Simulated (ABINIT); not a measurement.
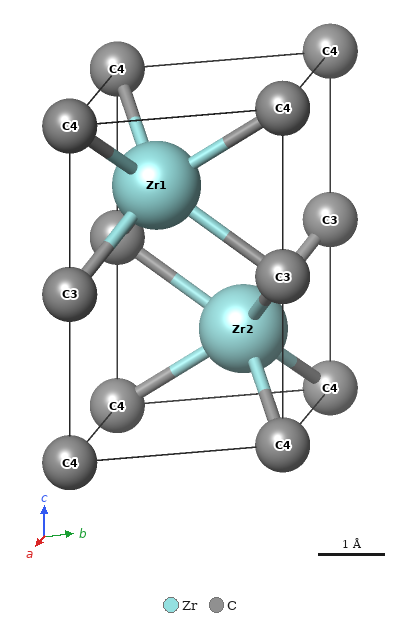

The structure as given in the input (ball-and-stick view of the cell of the calculation, seen slightly off an axis; atoms are numbered from 1 in the order of the input).

**ZrC: geometry relaxation (part 1 of 4)**

- system: ZrC (4 atoms in the cell)
- method: Kohn-Sham DFT of a periodic cell, r2SCAN, JTH PAW PBE v2.0, no spin polarisation (ABINIT 10.8.3)

The structure derives from a Materials Project entry.

The input:
```
pp_dirpath "./"
pseudos "Zr.GGA_PBE-JTH.xml, C.GGA_PBE-JTH.xml"

acell 3.3914762718 3.3914762718 5.290053 Angstrom
rprim
     1.0000000000     0.0000000000     0.0000000000
    -0.5000000000     0.8660254038     0.0000000000
     0.0000000000     0.0000000000     1.0000000000
ntypat 2
znucl 40 6
natom 4
typat 1 1 2 2
xred
     0.6666666667     0.3333333333     0.7500000000
     0.3333333333     0.6666666667     0.2500000000
     0.0000000000     0.0000000000     0.5000000000
     0.0000000000     0.0000000000     0.0000000000
chkprim 0
chksymtnons 0
tolsym 1.0e-6

ecut 625.861884 eV
pawecutdg 45.0

kptopt 1
ngkpt 5 5 3
nshiftk 1
shiftk 0.0 0.0 0.0

ixc -497498
usekden 1
pawxcdev 0

nband 20
occopt 3
tsmear 0.05 eV

nstep 100
tolvrs 1.0e-7

iomode 3
prtwf 0
prtden 0
prteig 0
prtebands 0
enunit 2
prtvol 2

ionmov 22
ntime 60
tolmxf 0.0005
optcell 2
dilatmx 1.08
ecutsm 0.5
```

Command:
```bash
mpirun --bind-to none -np 4 abinit run.abi > log 2>&1
```

What the program printed:
```
.Version 10.8.3 of ABINIT
 Symmetries : space group P6_3/m m c (#194); Bravais hP (primitive hexag.)
================================================================================
 Values of the parameters that define the memory need of the present run
     intxc =       0    ionmov =      22      iscf =      17    lmnmax =      18
     lnmax =       6     mgfft =      48  mpssoang =       3    mqgrid =    3261
     natom =       4  nloc_mem =       2    nspden =       1   nspinor =       1
    nsppol =       1      nsym =      24    n1xccc =       1    ntypat =       2
    occopt =       3   xclevel =       2
       mpw =        2375          nfft =       43200          nkpt =          10
Pmy_natom=         1
 PAW method is used; the additional fine FFT grid is defined by:
   mgfftf=        72    nfftf =    145800
================================================================================
================================================================================

--------------------------------------------------------------------------------
------------- Echo of variables that govern the present computation ------------
--------------------------------------------------------------------------------
 -outvars: echo values of preprocessed input variables --------
            acell      6.4089613162E+00  6.4089613162E+00  9.9967513615E+00 Bohr
              amu      9.12240000E+01  1.20110000E+01
          chkprim           0
      chksymtnons           0
          dilatmx      1.08000000E+00
             ecut      2.30000000E+01 Hartree
           ecutsm      5.00000000E-01 Hartree
           enunit           2
           ionmov          22
              ixc     -497498
         kptrlatt        5    0    0      0    5    0      0    0    3
          kptrlen      2.99902541E+01
            natom           4
            nband          20
            ngfft          30      30      48
          ngfftdg          45      45      72
             nkpt          10
            nstep         100
             nsym          24
            ntime          60
           ntypat           2
           occopt           3
          optcell           2
        pawecutdg      4.50000000E+01 Hartree
         pawxcdev           0
           prtden           0
        prtebands           0
           prteig           0
          prtkden           1
           prtvol           2
            prtwf           0
            rprim      1.0000000000E+00  0.0000000000E+00  0.0000000000E+00
                      -5.0000000000E-01  8.6602540380E-01  0.0000000000E+00
                       0.0000000000E+00  0.0000000000E+00  1.0000000000E+00
          spgroup         194
           tolmxf      5.00000000E-04
           tolsym      1.00000000E-06
           tolvrs      1.00000000E-07
           tsmear      1.83746611E-03 Hartree
            typat      1  1  2  2
          usekden           1
           useylm           1
           xangst      1.6957381359E+00  9.7903486925E-01  3.9675397500E+00
                      -4.7614606347E-17  1.9580697385E+00  1.3225132500E+00
                      -3.1377458704E-17  5.4347352688E-17  2.6450265000E+00
                      -3.1377458704E-17  5.4347352688E-17 -2.2024269908E-16
            xcart      3.2044806581E+00  1.8501077706E+00  7.4975635212E+00
                      -8.9978565589E-17  3.7002155412E+00  2.4991878404E+00
                      -5.9294803477E-17  1.0270161225E-16  4.9983756808E+00
                      -5.9294803477E-17  1.0270161225E-16 -4.1619838249E-16
             xred      6.6666666667E-01  3.3333333333E-01  7.5000000000E-01
                       3.3333333333E-01  6.6666666667E-01  2.5000000000E-01
                       0.0000000000E+00  1.8503717077E-17  5.0000000000E-01
                       0.0000000000E+00  1.8503717077E-17 -4.1633363423E-17
            znucl       40.00000    6.00000

================================================================================

 chkinp: Checking input parameters for consistency.

================================================================================
== DATASET  1 ==================================================================

--- !DatasetInfo
iteration_state: {dtset: 1, }
dimensions: {natom: 4, nkpt: 10, mband: 20, nsppol: 1, nspinor: 1, nspden: 1, mpw: 2375, }
cutoff_energies: {ecut:  23.0, pawecutdg:  45.0, }
electrons: {nelect:   3.20000000E+01, charge:   0.00000000E+00, occopt:   3.00000000E+00, tsmear:   1.83746611E-03, }
meta: {optdriver: 0, ionmov: 22, optcell: 2, iscf: 17, paral_kgb: 0, }
...

 Real(R)+Recip(G) space primitive vectors, cartesian coordinates (Bohr,Bohr^-1):
 R(1)=  6.4089613  0.0000000  0.0000000  G(1)=  0.1560315  0.0900848  0.0000000
 R(2)= -3.2044807  5.5503233  0.0000000  G(2)=  0.0000000  0.1801697  0.0000000
 R(3)=  0.0000000  0.0000000  9.9967514  G(3)=  0.0000000  0.0000000  0.1000325
 Unit cell volume ucvol=  3.5560251E+02 bohr^3
 Angles (23,13,12)=  9.00000000E+01  9.00000000E+01  1.20000000E+02 degrees

 Coarse grid specifications (used for wave-functions):

 getcut: wavevector=  0.0000  0.0000  0.0000  ngfft=  30  30  48
         ecut(hartree)=     26.827   => boxcut(ratio)=   2.00910

 Fine grid specifications (used for densities):

 getcut: wavevector=  0.0000  0.0000  0.0000  ngfft=  45  45  72
         ecut(hartree)=     52.488   => boxcut(ratio)=   2.10509

--- Pseudopotential description ------------------------------------------------
- pspini: atom type   1  psp file is ./Zr.GGA_PBE-JTH.xml
 Pseudopotential format is: paw10
 basis_size (lnmax)=  6 (lmn_size= 18), orbitals=   0   0   1   1   2   2
 Spheres core radius: rc_sph= 2.22030268
 Shapefunction is BESSEL type: shapef(r,l)=aa(1,l)*jl(q(1,l)*r)+aa(2,l)*jl(q(2,l)*r)
 Radius for shape functions =  2.22030268
 Compensation charge density is not taken into account in XC energy/potential

- pspini: atom type   2  psp file is ./C.GGA_PBE-JTH.xml
 Pseudopotential format is: paw10
 basis_size (lnmax)=  4 (lmn_size=  8), orbitals=   0   0   1   1
 Spheres core radius: rc_sph= 1.50736703
 Shapefunction is SIN type: shapef(r)=[sin(pi*r/rshp)/(pi*r/rshp)]**2
 Radius for shape functions =  1.30052589
 Compensation charge density is not taken into account in XC energy/potential

   1.27831582E+03                                ecore*ucvol(ha*bohr**3)
--------------------------------------------------------------------------------

================================================================================

=== [ionmov=22] Limited-memory Broyden-Fletcher-Goldfarb-Shanno method
================================================================================

--- Iteration: ( 1/60) Internal Cycle: (1/1)
--------------------------------------------------------------------------------

---SELF-CONSISTENT-FIELD CONVERGENCE--------------------------------------------

--- !BeginCycle
iteration_state: {dtset: 1, itime: 1, icycle: 1, }
solver: {iscf: 17, nstep: 100, nline: 4, wfoptalg: 10, }
tolerances: {tolvrs: 1.00E-07, }
...

     iter   Etot(hartree)      deltaE(h)  residm     nres2
 ETOT  1  -79.922466891978    -7.992E+01 3.896E-01 7.803E+01
 ETOT  2  -79.640109697066     2.824E-01 1.012E-02 2.070E+01
 ETOT  3  -79.621325837535     1.878E-02 4.837E-03 1.777E+00
 ETOT  4  -79.622218290623    -8.925E-04 3.310E-03 4.553E-02
 ETOT  5  -79.622122057523     9.623E-05 8.625E-04 1.150E-03
 ETOT  6  -79.622127490270    -5.433E-06 8.351E-04 1.949E-04
 ETOT  7  -79.622127561437    -7.117E-08 3.460E-04 3.279E-05
 ETOT  8  -79.622127603017    -4.158E-08 1.104E-03 5.467E-07
 ETOT  9  -79.622127600811     2.206E-09 2.182E-04 2.483E-07
 ETOT 10  -79.622127599744     1.067E-09 2.870E-04 1.457E-09

 At SCF step   10       nres2   =  1.46E-09 < tolvrs=  1.00E-07 =>converged.

Result for kinetic energy density :

--------------------------------------------------------------------------------
 Total kinetic energy density [Ha/Bohr^3]
)     Maximum=    1.2779E+00  at reduced coord.    0.6667    0.3333    0.7500
)     Minimum=    4.3609E-03  at reduced coord.    0.6667    0.3333    0.2500
   Integrated=    3.0710E+01
--------------------------------------------------------------------------------

 Cartesian components of stress tensor (hartree/bohr^3)
  sigma(1 1)=  7.07084169E-05  sigma(3 2)=  0.00000000E+00
  sigma(2 2)=  7.07084165E-05  sigma(3 1)=  0.00000000E+00
  sigma(3 3)= -6.48538805E-05  sigma(2 1)=  0.00000000E+00

--- !ResultsGS
iteration_state: {dtset: 1, itime: 1, icycle: 1, }
comment   : Summary of ground state results
lattice_vectors:
- [  6.4089613,   0.0000000,   0.0000000, ]
- [ -3.2044807,   5.5503233,   0.0000000, ]
- [  0.0000000,   0.0000000,   9.9967514, ]
lattice_lengths: [   6.40896,    6.40896,    9.99675, ]
lattice_angles: [ 90.000,  90.000, 120.000, ] # degrees, (23, 13, 12)
lattice_volume:   3.5560251E+02
convergence: {deltae:  1.067E-09, res2:  1.457E-09, residm:  2.870E-04, diffor: null, }
etotal    :  -7.96221276E+01
entropy   :   0.00000000E+00
fermie    :   4.35118520E-01
cartesian_stress_tensor: # hartree/bohr^3
- [  7.07084169E-05,   0.00000000E+00,   0.00000000E+00, ]
- [  0.00000000E+00,   7.07084165E-05,   0.00000000E+00, ]
- [  0.00000000E+00,   0.00000000E+00,  -6.48538805E-05, ]
pressure_GPa:  -7.5085E-01
xred      :
- [  6.6667E-01,   3.3333E-01,   7.5000E-01, Zr]
- [  3.3333E-01,   6.6667E-01,   2.5000E-01, Zr]
- [  0.0000E+00,   1.8504E-17,   5.0000E-01,  C]
- [  0.0000E+00,   1.8504E-17,  -4.1633E-17,  C]
cartesian_forces: # hartree/bohr
- [ -9.45309459E-29,  -1.51604075E-28,  -0.00000000E+00, ]
- [  1.15537823E-28,   1.63732401E-28,  -0.00000000E+00, ]
- [ -1.05034384E-29,  -6.06416300E-30,  -0.00000000E+00, ]
- [ -1.05034384E-29,  -6.06416300E-30,  -0.00000000E+00, ]
force_length_stats: {min:   1.21283260E-29, max:   2.00392833E-28, mean:   1.00827721E-28, }
...

 Integrated electronic density in atomic spheres:
 ------------------------------------------------
 Atom  Sphere_radius  Integrated_density
    1        2.22030          9.02322616
    2        2.22030          9.02322616
    3        1.50737          2.36688834
    4        1.50737          2.36688834

---OUTPUT-----------------------------------------------------------------------

 Cartesian coordinates (xcart) [bohr]
  3.20448065810839E+00  1.85010777060507E+00  7.49756352115263E+00
 -8.99785655894081E-17  3.70021554121014E+00  2.49918784038421E+00
 -5.92948034766318E-17  1.02701612248183E-16  4.99837568076842E+00
 -5.92948034766318E-17  1.02701612248183E-16 -4.16198382488666E-16
 Reduced coordinates (xred)
  6.66666666666666E-01  3.33333333333333E-01  7.50000000000000E-01
  3.33333333333333E-01  6.66666666666666E-01  2.50000000000000E-01
  0.00000000000000E+00  1.85037170770859E-17  5.00000000000000E-01
  0.00000000000000E+00  1.85037170770859E-17 -4.16333634234434E-17
 Cartesian forces (fcart) [Ha/bohr]; max,rms= 1.63732E-28 7.76592E-29 (free atoms)
 -9.45309458611880E-29 -1.51604075107573E-28 -0.00000000000000E+00
  1.15537822719230E-28  1.63732401116178E-28 -0.00000000000000E+00
 -1.05034384290209E-29 -6.06416300430290E-30 -0.00000000000000E+00
 -1.05034384290209E-29 -6.06416300430290E-30 -0.00000000000000E+00
 Gradient of E wrt nuclear positions in reduced coordinates (gred)
  6.05845175209737E-28  5.38529044630877E-28  0.00000000000000E+00
 -7.40477436367456E-28 -5.38529044630877E-28 -0.00000000000000E+00
  6.73161305788597E-29 -1.98134371017346E-44  0.00000000000000E+00
  6.73161305788597E-29 -1.98134371017346E-44  0.00000000000000E+00
 Scale of Primitive Cell (acell) [bohr]
  6.40896131621678E+00  6.40896131621678E+00  9.99675136153684E+00
 Real space primitive translations (rprimd) [bohr]
  6.40896131621678E+00  0.00000000000000E+00  0.00000000000000E+00
 -3.20448065810839E+00  5.55032331181522E+00  0.00000000000000E+00
  0.00000000000000E+00  0.00000000000000E+00  9.99675136153684E+00
 Unitary Cell Volume (ucvol) [Bohr^3]=  3.55602514037483E+02
 Angles (23,13,12)= [degrees]
  9.00000000000000E+01  9.00000000000000E+01  1.19999999999554E+02
 Lengths [Bohr]
  6.40896131621678E+00  6.40896131630315E+00  9.99675136153684E+00
 Stress tensor in cartesian coordinates (strten) [Ha/bohr^3]
  7.07084168679629E-05  0.00000000000000E+00  0.00000000000000E+00
  0.00000000000000E+00  7.07084165021288E-05  0.00000000000000E+00
  0.00000000000000E+00  0.00000000000000E+00 -6.48538805086002E-05
 Total energy (etotal) [Ha]= -7.96221275997438E+01

--- Iteration: ( 2/60) Internal Cycle: (1/1)
--------------------------------------------------------------------------------

---SELF-CONSISTENT-FIELD CONVERGENCE--------------------------------------------

--- !BeginCycle
iteration_state: {dtset: 1, itime: 2, icycle: 1, }
solver: {iscf: 17, nstep: 100, nline: 4, wfoptalg: 10, }
tolerances: {tolvrs: 1.00E-07, }
...

     iter   Etot(hartree)      deltaE(h)  residm     nres2
 ETOT  1  -79.622300918566    -7.962E+01 3.000E-02 4.152E-02
 ETOT  2  -79.622249447477     5.147E-05 5.427E-04 2.958E-03
 ETOT  3  -79.622251981245    -2.534E-06 5.195E-04 2.543E-04
 ETOT  4  -79.622252454585    -4.733E-07 2.555E-05 3.391E-05
 ETOT  5  -79.622252424220     3.037E-08 1.514E-04 2.496E-06
 ETOT  6  -79.622252454168    -2.995E-08 8.826E-06 7.865E-08

 At SCF step    6       nres2   =  7.86E-08 < tolvrs=  1.00E-07 =>converged.

Result for kinetic energy density :

--------------------------------------------------------------------------------
 Total kinetic energy density [Ha/Bohr^3]
)     Maximum=    1.2779E+00  at reduced coord.    0.6667    0.3333    0.7500
)     Minimum=    4.4122E-03  at reduced coord.    0.6667    0.3333    0.2500
   Integrated=    3.0722E+01
--------------------------------------------------------------------------------

 Cartesian components of stress tensor (hartree/bohr^3)
  sigma(1 1)=  3.76094633E-05  sigma(3 2)=  0.00000000E+00
  sigma(2 2)=  3.76094629E-05  sigma(3 1)=  0.00000000E+00
  sigma(3 3)= -5.49622201E-05  sigma(2 1)=  0.00000000E+00

--- !ResultsGS
iteration_state: {dtset: 1, itime: 2, icycle: 1, }
comment   : Summary of ground state results
lattice_vectors:
- [  6.3953663,   0.0000000,   0.0000000, ]
- [ -3.1976831,   5.5385497,   0.0000000, ]
- [  0.0000000,   0.0000000,  10.0162012, ]
lattice_lengths: [   6.39537,    6.39537,   10.01620, ]
lattice_angles: [ 90.000,  90.000, 120.000, ] # degrees, (23, 13, 12)
lattice_volume:   3.5478440E+02
convergence: {deltae: -2.995E-08, res2:  7.865E-08, residm:  8.826E-06, diffor: null, }
etotal    :  -7.96222525E+01
entropy   :   0.00000000E+00
fermie    :   4.36522538E-01
cartesian_stress_tensor: # hartree/bohr^3
- [  3.76094633E-05,   0.00000000E+00,   0.00000000E+00, ]
- [  0.00000000E+00,   3.76094629E-05,   0.00000000E+00, ]
- [  0.00000000E+00,   0.00000000E+00,  -5.49622201E-05, ]
pressure_GPa:  -1.9866E-01
xred      :
- [  6.6667E-01,   3.3333E-01,   7.5000E-01, Zr]
- [  3.3333E-01,   6.6667E-01,   2.5000E-01, Zr]
- [ -2.1852E-30,   1.8504E-17,   5.0000E-01,  C]
- [ -2.1852E-30,   1.8504E-17,  -4.1633E-17,  C]
cartesian_forces: # hartree/bohr
- [ -1.26309195E-28,  -1.04525328E-27,  -0.00000000E+00, ]
- [  4.21030649E-29,   9.96636851E-28,  -0.00000000E+00, ]
- [  4.21030649E-29,   2.43082159E-29,  -0.00000000E+00, ]
- [  4.21030649E-29,   2.43082159E-29,  -0.00000000E+00, ]
force_length_stats: {min:   4.86164318E-29, max:   1.05285727E-27, mean:   5.36903979E-28, }
...

 Integrated electronic density in atomic spheres:
 ------------------------------------------------
 Atom  Sphere_radius  Integrated_density
    1        2.22030          9.02850109
    2        2.22030          9.02850109
    3        1.50737          2.37155917
    4        1.50737          2.37155917

---OUTPUT-----------------------------------------------------------------------
```

Run time: the r2SCAN cell relaxation behind this (4 atoms in its input) needed 65 s on 4 MPI ranks of Arm Neoverse V2. The host was shared with other jobs, which can slow a run.
